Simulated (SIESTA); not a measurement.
**NbP: 7 runs along one coordinate**

System: NbP (I4₁md, 4 atoms in the cell).
Method: Kohn-Sham DFT of a periodic cell, LDA, PseudoDojo 0.4 standard, converted to PSML, no spin polarisation (SIESTA 5.4.2).

The 7 runs differ only in the geometry, by an even scaling of the cell at fixed fractional positions. The structure derives from a Materials Project entry.

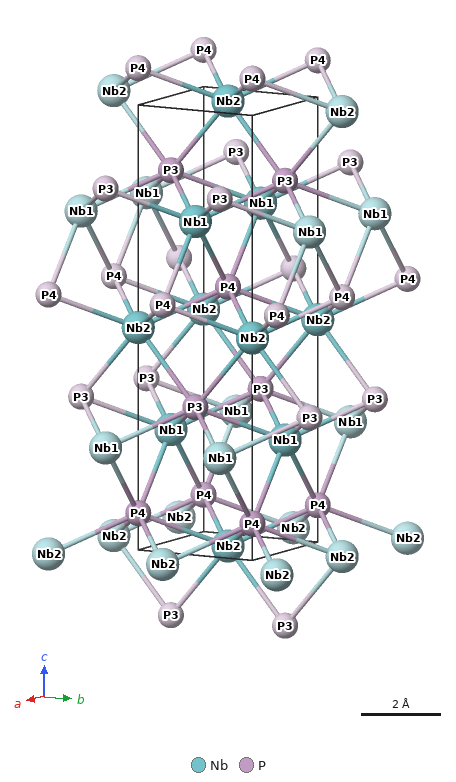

Figure 1. The structure of run 4 (ball-and-stick view of the cell 2 times as large as that of the calculation, set on its symmetry axes, seen at an oblique angle; neighbours outside the cell are drawn fainter; atoms are numbered from 1 in the order of the input). An atom can appear more than once, as a periodic image.

## Input of run 4
```
SystemName                      NbP
SystemLabel                     NbP
NumberOfSpecies                 2
NumberOfAtoms                   4
%block ChemicalSpeciesLabel
  1  41 Nb
  2  15 P
%endblock ChemicalSpeciesLabel

LatticeConstant                 1.0 Ang
%block LatticeVectors
    -1.6749232544     1.6749232544     5.7401081759
     1.6749232544    -1.6749232544     5.7401081759
     1.6749232544     1.6749232544    -5.7401081759
%endblock LatticeVectors
AtomicCoordinatesFormat         Fractional
%block AtomicCoordinatesAndAtomicSpecies
     0.2498808000     0.7498808000     0.5000000000  1  Nb
     0.4998808000     0.4998808000     0.0000000000  1  Nb
     0.8327477700     0.3327477700     0.5000000000  2  P
     0.0827477700     0.0827477700     0.0000000000  2  P
%endblock AtomicCoordinatesAndAtomicSpecies

%block kgrid.MonkhorstPack
   11   0   0  0.0
    0  11   0  0.0
    0   0  11  0.0
%endblock kgrid.MonkhorstPack
XC.Functional                   LDA
XC.Authors                      PW92
PAO.BasisSize                   DZP
PAO.EnergyShift                 0.003 Ry
Mesh.Cutoff                     800 Ry
OccupationFunction              FD
ElectronicTemperature           0.05 eV
MaxSCFIterations                120
SCF.MustConverge                false
SCF.Mixer.Method                Pulay
SCF.Mixer.Weight                0.25
SCF.Mixer.History               8
SCF.DM.Tolerance                5.0e-05
SCF.H.Tolerance                 1.0e-03 eV
WriteForces                     true
Charge.Mulliken                 end
BandLinesScale                  ReciprocalLatticeVectors
%block BandLines
    1    0.000000   0.000000   0.000000  \Gamma
   14   -0.500000   0.500000   0.000000  X
    2   -0.500000   0.500000  -0.042572  Y
    9   -0.271286   0.271286  -0.271286  S
   11    0.000000   0.000000   0.000000  \Gamma
    6    0.500000   0.500000  -0.500000  Z
    9    0.271286   0.728714  -0.728714  S1
    3    0.000000   0.500000  -0.500000  N
   10   -0.250000   0.750000  -0.250000  P
    3    0.042572   0.957428  -0.500000  Y1
   13    0.500000   0.500000  -0.500000  Z
    1   -0.500000   0.500000   0.000000  X
    3   -0.250000   0.750000  -0.250000  P
%endblock BandLines
%block PAO.Basis
  Nb 5
  n=4 0 2
    3.366 0.000
  n=5 0 2
    9.041 0.000
  n=4 1 2
    3.905 0.000
  n=5 1 1
    9.041
  n=4 2 2
    7.312 0.000
%endblock PAO.Basis
```

Command:
```bash
siesta < NbP.fdf > NbP.out 2>&1
```

Run 2 has the same physical settings and fractional positions; its lattice vectors (Å) are:
```
  -1.652286    1.652286    5.662530
   1.652286   -1.652286    5.662530
   1.652286    1.652286   -5.662530
```

## Results, with one run withheld

| run | volume per atom (Å³) | free energy per atom, from the lowest run given (meV) | pressure (GPa) |
| --- | --- | --- | --- |
| 1 | 15.137 | 1.28 | 4.87 |
| 2 | 15.459 | ? | ? |
| 3 | 15.781 | 0.00 | −3.90 |
| 4 | 16.103 | 11.65 | −7.61 |
| 5 | 16.425 | 30.37 | −10.94 |
| 6 | 16.747 | 55.43 | −13.93 |
| 7 | 17.069 | 86.16 | −16.59 |

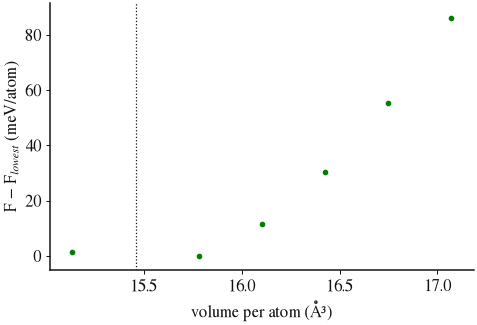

Figure 2. Free energy per atom of the runs given; the dotted line marks run 2.

Fit the runs given and predict run 2.

A cubic polynomial in V^(−2/3) (the Birch–Murnaghan form), fitted to the 6 runs given, misses them by under 0.01 meV per atom. With x = V^(−2/3) − 0.15626 Å⁻², it reads F = 16.007 − 8292 x + 8.6498e+05 x² + 8.1042e+05 x³ (meV per atom). At run 2 it gives −3.76 meV per atom, and the run itself gives −3.76. The slope of the fit gives a pressure −dF/dV of 0.24 GPa there, and the run prints 0.24 GPa. The fit has its minimum at 15.477 Å³ per atom, where V d²F/dV² gives 209 GPa. Cell shape and fractional positions are held, so this is the stiffness under even scaling; the relaxed bulk modulus wasn't computed.

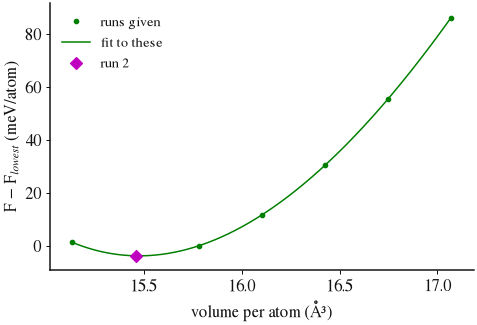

Figure 3. The fit and the withheld run.

## Some lines of the output (run 2)
```
[...]
outcell: Cell volume (Ang**3)        :     61.8360
stepf: Fermi-Dirac step function
siesta: Etot    =     -3769.293018
siesta: FreeEng =     -3769.295960
        iscf     Eharris(eV)        E_KS(eV)     FreeEng(eV)     dDmax    Ef(eV) dHmax(eV)
siesta: E_KS(eV) =            -3774.9883
siesta: E_KS - E_eggbox =     -3774.9883
siesta: Etot    =     -3774.988329
siesta: FreeEng =     -3774.993994
siesta:         Fermi =      -5.773774
siesta: Cell volume =         61.835963 Ang**3
    Orbital volume contribution        =           5.220278 eV
```

Notes: Points of doubt noted for this run: mulliken charges mean little with such far-reaching orbitals. With a small basis of atomic orbitals these values can differ much from converged plane-wave results.

Cost: 5 of the runs behind this (LDA single point; inputs of 4 atoms) took 4.7 to 5.8 min of wall time each (median 4.9 min), on one thread of Arm Neoverse V1. The hosts were shared, so the times are rough.
